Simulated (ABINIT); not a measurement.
**Single-point calculation, with input and output: Ti$_{3}$Si**

The run: single-point calculation of Ti$_{3}$Si (Fm-3m, 4 atoms in the cell). Method and program: Kohn-Sham DFT of a periodic cell, PBEsol, PseudoDojo NC SR PBEsol v0.4.1 standard, no spin polarisation (ABINIT 10.8.3).

The structure derives from a Materials Project entry.

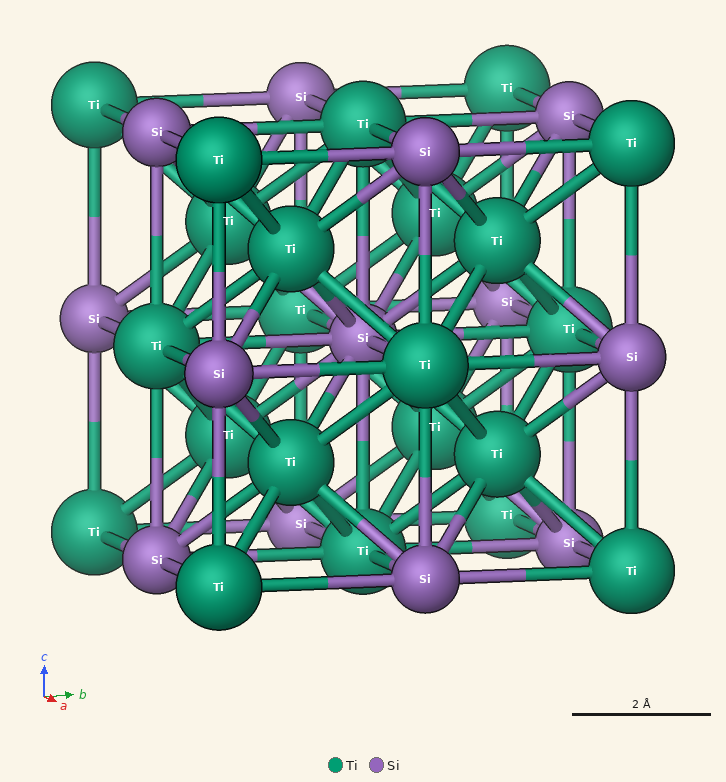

**Figure 1.** The structure (ball-and-stick view of the cell 4 times as large as that of the calculation, set on its symmetry axes, seen slightly off an axis). An atom can appear more than once, as a periodic image. Near neighbours in the periodic cell (some may lie outside the picture): Ti has 6 Si at 3.14 Å and 8 Ti at 2.72 Å; Ti has 4 Si at 2.72 Å and 4 Ti at 2.72 Å; Si has 14 Ti at 2.72 to 3.14 Å.

Key numbers

```json
{"quantity": "outcome", "value": "converged"}
{"quantity": "space group (tolerance 0.01 Å)", "value": "Fm-3m (225)"}
{"quantity": "electrons treated", "value": "40"}
{"quantity": "free energy", "value": "−4957.5515 eV"}
{"quantity": "Fermi energy", "value": "10.161 eV"}
{"quantity": "gap on the k-point mesh", "value": "none (metallic)"}
{"quantity": "pressure", "value": "−4.98 GPa"}
{"quantity": "largest force (length of the vector)", "value": "under 0.001 eV/Å"}
{"quantity": "hardware", "value": "4 threads of Arm Neoverse V2, 24 GiB of memory available, shared host"}
{"quantity": "wall time", "value": "77 s (CPU time 5.1 min)"}
{"quantity": "peak memory", "value": "0.4 GiB"}
```

The input
```
# Pseudopotentials
pp_dirpath "./"
pseudos "Ti.upf, Si.upf"

# Structure
acell 3*1.0
rprim
     0.0000000000     5.9419716783     5.9419716783
     5.9419716783     0.0000000000     5.9419716783
     5.9419716783     5.9419716783     0.0000000000
ntypat 2
znucl 22 14
natom 4
typat 1 1 1 2
xred
     0.0000000000     0.0000000000     0.0000000000
     0.2500000000     0.2500000000     0.2500000000
     0.7500000000     0.7500000000     0.7500000000
     0.5000000000     0.5000000000     0.5000000000

# Plane-wave basis
ecut 42.0

# k points
kptopt 1
ngkpt 7 7 7
nshiftk 1
shiftk 0.0 0.0 0.0

# Exchange and correlation
ixc -116133

# Bands and occupations
nband 24
occopt 3
tsmear 0.05 eV

# SCF cycle
nstep 100
tolvrs 1.0e-10

# Output
iomode 3
prtwf 0
prtden 0
prteig 0
prtebands 0
enunit 2
```

Launch command:
```bash
mpirun --bind-to none -np 4 abinit run.abi > log 2>&1
```

What the program printed
```
.Version 10.8.3 of ABINIT
 Symmetries : space group Fm -3 m (#225); Bravais cF (face-center cubic)
================================================================================
 Values of the parameters that define the memory need of the present run
     intxc =       0    ionmov =       0      iscf =       7    lmnmax =       6
     lnmax =       6     mgfft =      50  mpssoang =       3    mqgrid =    3001
     natom =       4  nloc_mem =       1    nspden =       1   nspinor =       1
    nsppol =       1      nsym =      48    n1xccc =    2501    ntypat =       2
    occopt =       3   xclevel =       2
       mpw =        5476          nfft =      125000          nkpt =          20
================================================================================
================================================================================

--------------------------------------------------------------------------------
------------- Echo of variables that govern the present computation ------------
--------------------------------------------------------------------------------
 -outvars: echo values of preprocessed input variables --------
            acell      1.0000000000E+00  1.0000000000E+00  1.0000000000E+00 Bohr
              amu      4.78800000E+01  2.80855000E+01
             ecut      4.20000000E+01 Hartree
           enunit           2
              ixc     -116133
         kptrlatt        7    0    0      0    7    0      0    0    7
          kptrlen      5.88225185E+01
            natom           4
            nband          24
            ngfft          50      50      50
             nkpt          20
            nstep         100
             nsym          48
           ntypat           2
           occopt           3
           prtden           0
        prtebands           0
           prteig           0
            prtwf           0
            rprim      0.0000000000E+00  5.9419716783E+00  5.9419716783E+00
                       5.9419716783E+00  0.0000000000E+00  5.9419716783E+00
                       5.9419716783E+00  5.9419716783E+00  0.0000000000E+00
          spgroup         225
           tolvrs      1.00000000E-10
           tsmear      1.83746611E-03 Hartree
            typat      1  1  1  2
           xangst      0.0000000000E+00  0.0000000000E+00  0.0000000000E+00
                       1.5721779989E+00  1.5721779989E+00  1.5721779989E+00
                       4.7165339968E+00  4.7165339968E+00  4.7165339968E+00
                       3.1443559979E+00  3.1443559979E+00  3.1443559979E+00
            xcart      0.0000000000E+00  0.0000000000E+00  0.0000000000E+00
                       2.9709858391E+00  2.9709858391E+00  2.9709858391E+00
                       8.9129575174E+00  8.9129575174E+00  8.9129575174E+00
                       5.9419716783E+00  5.9419716783E+00  5.9419716783E+00
             xred      0.0000000000E+00  0.0000000000E+00  0.0000000000E+00
                       2.5000000000E-01  2.5000000000E-01  2.5000000000E-01
                       7.5000000000E-01  7.5000000000E-01  7.5000000000E-01
                       5.0000000000E-01  5.0000000000E-01  5.0000000000E-01
            znucl       22.00000   14.00000

================================================================================

 chkinp: Checking input parameters for consistency.

================================================================================
== DATASET  1 ==================================================================

--- !DatasetInfo
iteration_state: {dtset: 1, }
dimensions: {natom: 4, nkpt: 20, mband: 24, nsppol: 1, nspinor: 1, nspden: 1, mpw: 5476, }
cutoff_energies: {ecut:  42.0, pawecutdg:  -1.0, }
electrons: {nelect:   4.00000000E+01, charge:   0.00000000E+00, occopt:   3.00000000E+00, tsmear:   1.83746611E-03, }
meta: {optdriver: 0, ionmov: 0, optcell: 0, iscf: 7, paral_kgb: 0, }
...

 Real(R)+Recip(G) space primitive vectors, cartesian coordinates (Bohr,Bohr^-1):
 R(1)=  0.0000000  5.9419717  5.9419717  G(1)= -0.0841472  0.0841472  0.0841472
 R(2)=  5.9419717  0.0000000  5.9419717  G(2)=  0.0841472 -0.0841472  0.0841472
 R(3)=  5.9419717  5.9419717  0.0000000  G(3)=  0.0841472  0.0841472 -0.0841472
 Unit cell volume ucvol=  4.1958671E+02 bohr^3
 Angles (23,13,12)=  6.00000000E+01  6.00000000E+01  6.00000000E+01 degrees

 getcut: wavevector=  0.0000  0.0000  0.0000  ngfft=  50  50  50
         ecut(hartree)=     42.000   => boxcut(ratio)=   2.04037

--- Pseudopotential description ------------------------------------------------
- pspini: atom type   1  psp file is ./Ti.upf
12 -116133 2 -1 1586                          pspcod,pspxc,lmax,lloc,mmax
     nproj     2     2     2

- pspini: atom type   2  psp file is ./Si.upf
12 -116133 2 -1 1510                          pspcod,pspxc,lmax,lloc,mmax
     nproj     2     2     2

   2.08689168E+03                                ecore*ucvol(ha*bohr**3)
--------------------------------------------------------------------------------

================================================================================

--- !BeginCycle
iteration_state: {dtset: 1, }
solver: {iscf: 7, nstep: 100, nline: 4, wfoptalg: 0, }
tolerances: {tolvrs: 1.00E-10, }
...

     iter   Etot(hartree)      deltaE(h)  residm     vres2
 ETOT  1  -181.89363749487    -1.819E+02 1.172E-01 3.173E+02
 ETOT  2  -181.96240977686    -6.877E-02 5.743E-02 1.328E+03
 ETOT  3  -182.12161880197    -1.592E-01 9.289E-03 4.838E+02
 ETOT  4  -182.17268817441    -5.107E-02 9.811E-03 9.588E+01
 ETOT  5  -182.17768937148    -5.001E-03 6.070E-03 6.339E+01
 ETOT  6  -182.18622125143    -8.532E-03 3.771E-03 9.830E-01
 ETOT  7  -182.18656962958    -3.484E-04 4.944E-03 7.879E-02
 ETOT  8  -182.18657132435    -1.695E-06 3.070E-03 4.383E-01
 ETOT  9  -182.18664696761    -7.564E-05 3.458E-03 1.010E-02
 ETOT 10  -182.18665140563    -4.438E-06 1.971E-03 2.545E-02
 ETOT 11  -182.18665638396    -4.978E-06 2.164E-03 6.922E-03
 ETOT 12  -182.18665823059    -1.847E-06 1.076E-03 1.024E-04
 ETOT 13  -182.18665842684    -1.963E-07 8.116E-04 1.239E-03
 ETOT 14  -182.18665869849    -2.717E-07 4.782E-04 5.158E-05
 ETOT 15  -182.18665875027    -5.179E-08 3.648E-04 2.683E-05
 ETOT 16  -182.18665876753    -1.725E-08 1.936E-04 3.043E-05
 ETOT 17  -182.18665877831    -1.078E-08 1.546E-04 1.975E-06
 ETOT 18  -182.18665878153    -3.228E-09 7.511E-05 1.677E-07
 ETOT 19  -182.18665878258    -1.048E-09 6.451E-05 3.226E-07
 ETOT 20  -182.18665878308    -4.968E-10 2.850E-05 1.015E-07
 ETOT 21  -182.18665878323    -1.463E-10 2.761E-05 2.372E-07
 ETOT 22  -182.18665878319     3.172E-11 2.236E-05 8.489E-07
 ETOT 23  -182.18665878333    -1.322E-10 2.359E-05 2.531E-07
 ETOT 24  -182.18665878331     1.714E-11 2.080E-05 4.458E-07
 ETOT 25  -182.18665878335    -3.908E-11 2.228E-05 2.203E-07
 ETOT 26  -182.18665878337    -2.530E-11 1.918E-05 1.596E-07
 ETOT 27  -182.18665878337     6.111E-12 2.091E-05 1.867E-07
 ETOT 28  -182.18665878339    -2.288E-11 1.719E-05 3.011E-09
 ETOT 29  -182.18665878339    -2.785E-12 1.930E-05 1.089E-08
 ETOT 30  -182.18665878340    -1.009E-11 1.415E-05 1.052E-09
 ETOT 31  -182.18665878340     3.439E-12 1.978E-05 1.641E-09
 ETOT 32  -182.18665878340    -3.183E-12 1.182E-05 8.829E-11

 At SCF step   32       vres2   =  8.83E-11 < tolvrs=  1.00E-10 =>converged.

 Cartesian components of stress tensor (hartree/bohr^3)
  sigma(1 1)=  1.69419919E-04  sigma(3 2)=  0.00000000E+00
  sigma(2 2)=  1.69419919E-04  sigma(3 1)=  0.00000000E+00
  sigma(3 3)=  1.69419919E-04  sigma(2 1)=  0.00000000E+00

--- !ResultsGS
iteration_state: {dtset: 1, }
comment   : Summary of ground state results
lattice_vectors:
- [  0.0000000,   5.9419717,   5.9419717, ]
- [  5.9419717,   0.0000000,   5.9419717, ]
- [  5.9419717,   5.9419717,   0.0000000, ]
lattice_lengths: [   8.40322,    8.40322,    8.40322, ]
lattice_angles: [ 60.000,  60.000,  60.000, ] # degrees, (23, 13, 12)
lattice_volume:   4.1958671E+02
convergence: {deltae: -3.183E-12, res2:  8.829E-11, residm:  1.182E-05, diffor: null, }
etotal    :  -1.82186659E+02
entropy   :   0.00000000E+00
fermie    :   3.73413322E-01
cartesian_stress_tensor: # hartree/bohr^3
- [  1.69419919E-04,   0.00000000E+00,   0.00000000E+00, ]
- [  0.00000000E+00,   1.69419919E-04,   0.00000000E+00, ]
- [  0.00000000E+00,   0.00000000E+00,   1.69419919E-04, ]
pressure_GPa:  -4.9845E+00
xred      :
- [  0.0000E+00,   0.0000E+00,   0.0000E+00, Ti]
- [  2.5000E-01,   2.5000E-01,   2.5000E-01, Ti]
- [  7.5000E-01,   7.5000E-01,   7.5000E-01, Ti]
- [  5.0000E-01,   5.0000E-01,   5.0000E-01, Si]
cartesian_forces: # hartree/bohr
- [ -4.24834555E-30,  -1.41611518E-30,   4.24834555E-30, ]
- [  1.27450367E-29,   9.91280629E-30,  -1.84094974E-29, ]
- [ -4.24834555E-30,  -7.08057592E-30,   9.91280629E-30, ]
- [ -4.24834555E-30,  -1.41611518E-30,   4.24834555E-30, ]
force_length_stats: {min:   6.17270298E-30, max:   2.44869207E-29, mean:   1.24334375E-29, }
...

 Integrated electronic density in atomic spheres:
 ------------------------------------------------
 Atom  Sphere_radius  Integrated_density
    1        2.00000          9.64153535
    2        2.00000          9.56126533
    3        2.00000          9.56126533
    4        2.00000          1.70212186
================================================================================

 ----iterations are completed or convergence reached----

 Mean square residual over all n,k,spin=   39.883E-09; max=  11.822E-06
 reduced coordinates (array xred) for    4 atoms
       0.000000000000      0.000000000000      0.000000000000
       0.250000000000      0.250000000000      0.250000000000
       0.750000000000      0.750000000000      0.750000000000
       0.500000000000      0.500000000000      0.500000000000
 rms dE/dt=  5.4963E-29; max dE/dt=  6.7316E-29; dE/dt below (all hartree)
    1       0.000000000000      0.000000000000      0.000000000000
    2       0.000000000000      0.000000000000     -0.000000000000
    3       0.000000000000     -0.000000000000      0.000000000000
    4       0.000000000000      0.000000000000      0.000000000000

 cartesian coordinates (angstrom) at end:
    1      0.00000000000000     0.00000000000000     0.00000000000000
    2      1.57217799892712     1.57217799892712     1.57217799892712
    3      4.71653399678137     4.71653399678137     4.71653399678137
    4      3.14435599785424     3.14435599785424     3.14435599785424

 cartesian forces (hartree/bohr) at end:
    1     -0.00000000000000    -0.00000000000000     0.00000000000000
    2      0.00000000000000     0.00000000000000    -0.00000000000000
    3     -0.00000000000000    -0.00000000000000     0.00000000000000
    4     -0.00000000000000    -0.00000000000000     0.00000000000000
 frms,max,avg= 8.3778504E-30 1.8409497E-29   0.000E+00  0.000E+00  0.000E+00 h/b

 cartesian forces (eV/Angstrom) at end:
    1     -0.00000000000000    -0.00000000000000     0.00000000000000
    2      0.00000000000000     0.00000000000000    -0.00000000000000
    3     -0.00000000000000    -0.00000000000000     0.00000000000000
    4     -0.00000000000000    -0.00000000000000     0.00000000000000
 frms,max,avg= 4.3080639E-28 9.4665442E-28   0.000E+00  0.000E+00  0.000E+00 e/A
 length scales=  1.000000000000  1.000000000000  1.000000000000 bohr
              =  0.529177210544  0.529177210544  0.529177210544 angstroms
 Fermi (or HOMO) energy (hartree) =   0.37341   Average Vxc (hartree)=  -0.43728
 Eigenvalues (hartree) for nkpt=  20  k points:
 kpt#   1, nband= 24, wtk=  0.00292, kpt=  0.0000  0.0000  0.0000 (reduced coord)
  -1.69474   -1.69157   -1.67708   -0.82825   -0.82825   -0.82825   -0.82759   -0.82759
  -0.82759   -0.80773   -0.80773   -0.80773    0.02830    0.27318    0.27318    0.27318
   0.29990    0.29990    0.37264    0.37264    0.37264    0.45029    0.45764    0.45764
      occupation numbers for kpt#   1
   2.00000    2.00000    2.00000    2.00000    2.00000    2.00000    2.00000    2.00000
   2.00000    2.00000    2.00000    2.00000    2.00000    2.00000    2.00000    2.00000
   2.00000    2.00000    1.20682    1.20682    1.20682    0.00000    0.00000    0.00000
 prteigrs : prtvol=0 or 1, do not print more k-points.

 Fermi (or HOMO) energy (eV) =  10.16109   Average Vxc (eV)= -11.89908
 Eigenvalues (   eV  ) for nkpt=  20  k points:
 kpt#   1, nband= 24, wtk=  0.00292, kpt=  0.0000  0.0000  0.0000 (reduced coord)
 -46.11614  -46.02985  -45.63565  -22.53793  -22.53793  -22.53793  -22.51996  -22.51996
 -22.51996  -21.97951  -21.97951  -21.97951    0.77013    7.43370    7.43370    7.43370
   8.16068    8.16068   10.14011   10.14011   10.14011   12.25294   12.45309   12.45312
 prteigrs : prtvol=0 or 1, do not print more k-points.

--- !EnergyTerms
iteration_state     : {dtset: 1, }
comment             : Components of total free energy in Hartree
kinetic             :  7.24413440636479E+01
hartree             :  4.00118862223835E+01
xc                  : -2.75997522875801E+01
Ewald energy        : -1.29938454319994E+02
psp_core            :  4.97368389638624E+00
local_psp           : -1.43850391708910E+02
non_local_psp       :  1.77758568309898E+00
internal            : -1.82184098450967E+02
'-kT*entropy'       : -2.56033243626318E-03
total_energy        : -1.82186658783403E+02
total_energy_eV     : -4.95755154101993E+03
band_energy         : -2.04787055230425E+01
...

 Cartesian components of stress tensor (hartree/bohr^3)
  sigma(1 1)=  1.69419919E-04  sigma(3 2)=  0.00000000E+00
  sigma(2 2)=  1.69419919E-04  sigma(3 1)=  0.00000000E+00
  sigma(3 3)=  1.69419919E-04  sigma(2 1)=  0.00000000E+00

-Cartesian components of stress tensor (GPa)         [Pressure= -4.9845E+00 GPa]
- sigma(1 1)=  4.98450612E+00  sigma(3 2)=  0.00000000E+00
- sigma(2 2)=  4.98450612E+00  sigma(3 1)=  0.00000000E+00
- sigma(3 3)=  4.98450612E+00  sigma(2 1)=  0.00000000E+00

== END DATASET(S) ==============================================================
================================================================================

 -outvars: echo values of variables after computation  --------
            acell      1.0000000000E+00  1.0000000000E+00  1.0000000000E+00 Bohr
           etotal     -1.8218665878E+02
            fcart     -4.2483455549E-30 -1.4161151850E-30  4.2483455549E-30
                       1.2745036665E-29  9.9128062949E-30 -1.8409497405E-29
                      -4.2483455549E-30 -7.0805759249E-30  9.9128062949E-30
                      -4.2483455549E-30 -1.4161151850E-30  4.2483455549E-30
            rprim      0.0000000000E+00  5.9419716783E+00  5.9419716783E+00
                       5.9419716783E+00  0.0000000000E+00  5.9419716783E+00
                       5.9419716783E+00  5.9419716783E+00  0.0000000000E+00
           strten      1.6941991934E-04  1.6941991934E-04  1.6941991934E-04
                       0.0000000000E+00  0.0000000000E+00  0.0000000000E+00
           xangst      0.0000000000E+00  0.0000000000E+00  0.0000000000E+00
                       1.5721779989E+00  1.5721779989E+00  1.5721779989E+00
                       4.7165339968E+00  4.7165339968E+00  4.7165339968E+00
                       3.1443559979E+00  3.1443559979E+00  3.1443559979E+00
             xred      0.0000000000E+00  0.0000000000E+00  0.0000000000E+00
                       2.5000000000E-01  2.5000000000E-01  2.5000000000E-01
                       7.5000000000E-01  7.5000000000E-01  7.5000000000E-01
                       5.0000000000E-01  5.0000000000E-01  5.0000000000E-01
 Calculation completed.
```
